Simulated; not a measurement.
**Single-point calculation, with input and output: BaMn$_{2}$As$_{2}$**

System: BaMn$_{2}$As$_{2}$ (5 atoms in the cell).
Method: DFT PBEsol, scalar-relativistic, plane waves, PAW.

The structure derives from a Materials Project entry. The run did not end well. It belongs to a series of runs on one base structure; here: volume fm: 1.18 V/V0. Figures and captions count atoms from 1; the log counts them from 0 in places.

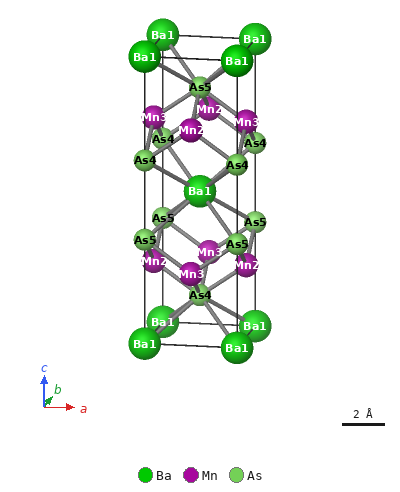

Figure 1. The structure (ball-and-stick view of the cell 2 times as large as that of the calculation, set on its symmetry axes, seen slightly off an axis; atoms are numbered from 1 in the order of the input).

## Input
```yaml
crystal:
  lattice:
    - [-2.2527615539, 2.2527615539, 7.0699819414]
    - [2.2527615539, -2.2527615539, 7.0699819414]
    - [2.2527615539, 2.2527615539, -7.0699819414]
  atoms:
    - { symbol: Ba, position: [0.0, 0.0, 0.0] }
    - { symbol: Mn, position: [0.75, 0.25, 0.5], spin: 4.0 }
    - { symbol: Mn, position: [0.25, 0.75, 0.5], spin: 4.0 }
    - { symbol: As, position: [0.63807672, 0.63807672, 0.0] }
    - { symbol: As, position: [0.36192328, 0.36192328, 0.0] }
basis:
  ecutwfc: 420
kpoints:
  mp_grid: { grid: [12, 12, 12] }
hamiltonian:
  xc: pbesol
scf:
  occupations: { method: gaussian, width: 0.1 }
  lower_state_search: "off"
output:
  forces: true
  stress: true
  eigenvalues: true
  populations: true
magnetization:
  spin_polarized: true
```

Command:
```bash
dft run input.yaml --threads 1 --pin off --max-ram 2560MiB --backend cpu --events-out ev --progress --plain --runs-dir out
```

## Log
```
basis.fft_grid_basis auto: the FFT boxes are laid along the combinations [[1, 0, 1], [0, 1, 1], [0, 0, 1]] of the cell's own vectors, 4.506, 4.506 and 7.755 Å long. The dense box has 32×32×54 points. Along the cell's own vectors, as sized, it would have 54×54×54, 2.85 times as many. Of the 16 symmetry operations that the crystal satisfies within crystal.symmetry.tolerance (time reversal apart; of a slab, those that keep its plane) the dense box along the cell's own vectors carries 16, and the one as laid loses 12 of those. basis.fft_grid_basis: typed keeps the cell's own vectors: state it where this run's energies or levels are differenced outside the engine with another run's, or held beside a run that keeps those vectors.
Engine: dft, aarch64-unknown-linux-gnu
Pseudopotentials: kind: paw
Pseudopotential: Ba, paw, valence charge 10, recommended cutoff 420 eV (normal), Ba.paw
Pseudopotential: Mn, paw, valence charge 15, recommended cutoff 420 eV (normal), Mn.paw
Pseudopotential: As, paw, valence charge 15, recommended cutoff 420 eV (normal), As.paw
Functional definition: PBEsol
  exchange = pbesol_x
  correlation = pbesol_c
Crystal: 5 atoms, lattice volume = 143.519 Å³
Basis set: ecut = 420 eV, 2807 PW (Γ), FFT grids on a1+a3, a2+a3, a3, exchange–correlation on 64×64×108 points (8 copies of the dense FFT grid, shifted against one another)
Bands: 47, of which v1, the nominal top of the filled ones, is band 35 counted from 1 (34 counted from 0)
Symmetry: 16 space group operations
Space group: I4/mmm (ITA 139), of the structure as read, at distance tolerance 5.2e-5 Å
Magnetic group: BNS 139.531 (UNI 1191), of the structure as read, at distance tolerance 5.2e-5 Å
k-points: 163 of 1728
Non-local potential: Ba, projectors of the file, l = 0: 3, l = 1: 2, l = 2: 2, l = 3: 2
Non-local potential: Mn, projectors of the file, l = 0: 3, l = 1: 2, l = 2: 3, l = 3: 1
Non-local potential: As, projectors of the file, l = 0: 2, l = 1: 2, l = 2: 3, l = 3: 1
PAW form: soft (Blöchl's): semilocal exchange-correlation on the pseudo side does not see the compensation charge
PAW frozen core: Ba, regenerated for the run's functional, and the local potential with it (the file was generated under x = pbe(κ = 0.804, μ = 0.2195149727645171), c = pbe(β = 0.06672455060314922))
PAW frozen core: Mn, regenerated for the run's functional, and the local potential with it (the file was generated under x = pbe(κ = 0.804, μ = 0.2195149727645171), c = pbe(β = 0.06672455060314922))
PAW frozen core: As, regenerated for the run's functional, and the local potential with it (the file was generated under x = pbe(κ = 0.804, μ = 0.2195149727645171), c = pbe(β = 0.06672455060314922))
PAW one-centre angular grid: Ba, 194 points (default); XC on 64 Gauss nodes
PAW one-centre angular grid: Mn, 590 points (default); XC on 64 Gauss nodes
PAW one-centre angular grid: As, 590 points (default); XC on 64 Gauss nodes
Initial density: superposition of atomic densities (chi_scale 0.1, normalization cell, long waves kept (reshape's long-wave potential 0.04 eV rms))
Starting moments: Σ|m| = 8 μB on 2 of 5 sites
Initial wavefunctions: pseudopotential atomic-orbital guess
Functional: x = pbesol(κ = 0.804, μ = 0.12345679012345678), c = pbesol(β = 0.046)
SCF iter   1: F=—  HF=-23228.828269 eV  |F-HF|=—  |Δ(HF+E_count)|=         —  Δρ=4.82e-2 (↑4.10e-2 ↓4.82e-2)  dr2=1.44e1  dr2_m=7.85e-2  M=7.165 μB ∫|m|=7.601 μB  β_m=0.30  ethr=3.10e-3  ⟨swp⟩=10.4  Hψ=72633  notcnv=0  defer=18
preconditioner: auto → Kerker (q_TF=auto, 2.421 Å⁻¹)  [metal: Δε(μ)=0.000 eV  Ē_g=7.734 eV  σ=0.100 eV  W_gap=0.00  n_scr=32 (ndim 8)  ℏωp=17.5 eV  f_vac=0.000  D(μ)=6.31/eV (n_scr^D=54)]
spin=Collinear: Kerker preconditioning applied to the charge; magnetization (m = ρ↑ − ρ↓) channel mixes plain (no charge-response kernel on spin).
SCF iter   2: F=—  HF=-23227.412968 eV  |F-HF|=—  |Δ(HF+E_count)|=    1.42e0  Δρ=2.40e-2 (↑1.21e-2 ↓2.40e-2)  dr2=2.64e0  dr2_m=1.89e-1  M=8.691 μB ∫|m|=8.928 μB  β_m=0.30  ethr=3.10e-3  ⟨swp⟩=3.1  Hψ=34030  notcnv=0  defer=1113
Mixer restart at iter 2: flushing history
spin-set hold released at iteration 2 (the charge has settled, or the pull on large starting moments outlasts its swing): the magnetisation degrees of freedom join the quasi-Newton model from the next iteration; the mixer history was flushed
SCF iter   3: F=—  HF=-23227.156095 eV  |F-HF|=—  |Δ(HF+E_count)|=   2.57e-1  Δρ=1.35e-2 (↑1.35e-2 ↓1.18e-2)  dr2=9.02e-1  dr2_m=1.19e-1  M=8.637 μB ∫|m|=8.864 μB  β_m=0.42  ethr=3.10e-3  ⟨swp⟩=2.8  Hψ=22387  notcnv=0  defer=1101
SCF iter   4: F=—  HF=-23227.032088 eV  |F-HF|=—  |Δ(HF+E_count)|=   1.24e-1  Δρ=1.30e-2 (↑5.79e-3 ↓1.30e-2)  dr2=6.06e-1  dr2_m=7.67e-2  M=8.970 μB ∫|m|=9.165 μB  β_m=0.43  ethr=1.29e-3  ⟨swp⟩=2.9  Hψ=19926  notcnv=0  defer=1103
SCF iter   5: F=—  HF=-23226.962400 eV  |F-HF|=—  |Δ(HF+E_count)|=   6.97e-2  Δρ=4.80e-3 (↑2.29e-3 ↓4.80e-3)  dr2=1.49e-1  dr2_m=8.69e-3  M=9.139 μB ∫|m|=9.315 μB  β_m=0.63  ethr=8.66e-4  ⟨swp⟩=3.7  Hψ=25424  notcnv=0  defer=1104
SCF iter   6: F=—  HF=-23226.943228 eV  |F-HF|=—  |Δ(HF+E_count)|=   1.92e-2  Δρ=1.49e-3 (↑1.49e-3 ↓9.27e-4)  dr2=1.66e-2  dr2_m=8.70e-4  M=9.111 μB ∫|m|=9.288 μB  β_m=0.65  ethr=2.13e-4  ⟨swp⟩=2.6  Hψ=23471  notcnv=0  defer=1102
SCF iter   7: F=—  HF=-23226.942722 eV  |F-HF|=—  |Δ(HF+E_count)|=   5.06e-4  Δρ=8.94e-4 (↑6.32e-4 ↓8.94e-4)  dr2=3.92e-3  dr2_m=4.63e-4  M=9.058 μB ∫|m|=9.241 μB  β_m=0.79  ethr=2.38e-5  ⟨swp⟩=2.2  Hψ=24103  notcnv=0  defer=1102
SCF iter   8: F=—  HF=-23226.942406 eV  |F-HF|=—  |Δ(HF+E_count)|=   3.16e-4  Δρ=3.39e-4 (↑2.17e-4 ↓3.39e-4)  dr2=1.28e-3  dr2_m=8.83e-6  M=9.054 μB ∫|m|=9.237 μB  β_m=0.87  ethr=5.61e-6  ⟨swp⟩=2.5  Hψ=23072  notcnv=0  defer=1102
SCF iter   9: F=—  HF=-23226.942283 eV  |F-HF|=—  |Δ(HF+E_count)|=   1.24e-4  Δρ=1.47e-4 (↑1.47e-4 ↓1.46e-4)  dr2=1.40e-4  dr2_m=3.67e-7  M=9.047 μB ∫|m|=9.231 μB  β_m=0.93  ethr=1.82e-6  ⟨swp⟩=2.1  Hψ=19784  notcnv=0  defer=1102
SCF iter  10: F=—  HF=-23226.942275 eV  |F-HF|=—  |Δ(HF+E_count)|=   7.09e-6  Δρ=3.37e-5 (↑3.37e-5 ↓3.19e-5)  dr2=8.37e-6  dr2_m=7.48e-8  M=9.043 μB ∫|m|=9.227 μB  β_m=0.97  ethr=2.01e-7  ⟨swp⟩=2.1  Hψ=23279  notcnv=0  defer=1102
SCF iter  11: F=—  HF=-23226.942279 eV  |F-HF|=—  |Δ(HF+E_count)|=   3.29e-6  Δρ=9.20e-6 (↑9.20e-6 ↓9.13e-6)  dr2=1.04e-6  dr2_m=4.20e-9  M=9.044 μB ∫|m|=9.228 μB  β_m=0.98  ethr=1.20e-8  ⟨swp⟩=2.1  Hψ=21665  notcnv=0  defer=1103
SCF iter  12: F=—  HF=-23226.942279 eV  |F-HF|=—  |Δ(HF+E_count)|=   1.79e-7  Δρ=1.02e-5 (↑6.41e-6 ↓1.02e-5)  dr2=6.43e-7  dr2_m=1.03e-8  M=9.044 μB ∫|m|=9.228 μB  β_m=0.99  ethr=1.48e-9  ⟨swp⟩=2.0  Hψ=21882  notcnv=0  defer=1103
iter 13 met the thresholds in force, and the SCF goes on: an eigenvalue changes by 0.61 meV, over its tolerance of 0.50 meV (output.eigenvalues, Limitations)
SCF iter  13: F=-23226.942279 eV  HF=-23226.942279 eV  |F-HF|=2.69e-8  |Δ(HF+E_count)|=   3.10e-8  Δρ=2.01e-6 (↑1.21e-6 ↓2.01e-6)  dr2=4.55e-8  dr2_m=6.36e-10  M=9.044 μB ∫|m|=9.228 μB  β_m=1.00  ethr=1.43e-10  ⟨swp⟩=12.8  Hψ=80336  notcnv=0
```

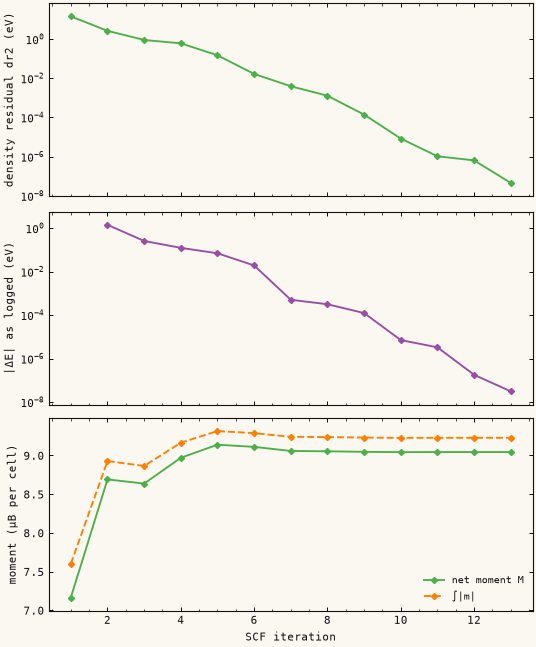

Figure 2. Convergence of the self-consistent field: density residual dr2, size of the energy change and magnetic moment against the SCF iteration. The run ended after 13 iterations. The net moment goes from 7.2 to 9.0 μB per cell.

## What the run reported

| quantity | value |
| --- | --- |
| outcome | stopped at the time limit |
| space group (tolerance 0.01 Å) | I4/mmm (139) |
| hardware | 1 thread of Arm Neoverse V2, 24 GiB of memory available, shared host |
| wall time | 2.8 min |
| peak memory | 1.5 GiB |

## What went wrong

The run was cut off by its time limit, so the output is incomplete.
